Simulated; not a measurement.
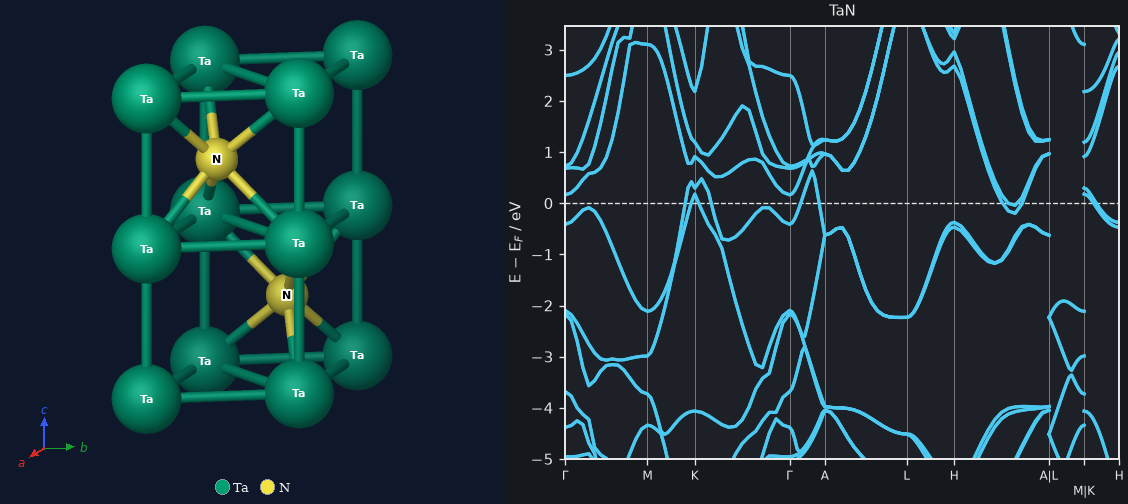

Band structure, beside the structure. Energies are counted from the Fermi level.

Structure: NiAs-type TaN, space group P6_3/mmc (No. 194), 4 atoms in the cell; a = 2.922 Å, c = 5.917 Å (hexagonal axes).

Computed with an electronic-structure code: r2SCAN, built-in PAW, spin-orbit coupling, no magnetisation, 7×7×4 k mesh, 500 eV cutoff, Fermi-Dirac smearing of 0.05 eV.

> Does this material conduct, going by its bands?

A metal: bands cross the Fermi level along this path.

> Which levels at K lie nearest to the Fermi level?

At K the nearest levels lie 4.06 eV below and 0.18 eV above the Fermi level.

The PAW data sets were made with another functional. The k mesh is thin for a metal, so its Fermi level is uncertain. The cell is at −6 GPa in this functional. The usual form of TaN is the ε phase (P-62m). Bands are joined in order of energy, so crossings between the computed points show as kinks or gaps.

Cost: the r2SCAN band structure with spin-orbit coupling behind this (4 atoms in its input) took 55 s (wall time) on 2 threads of Arm Neoverse V2, with a peak memory of 0.66 GiB. The host was shared, and the program was a development build.
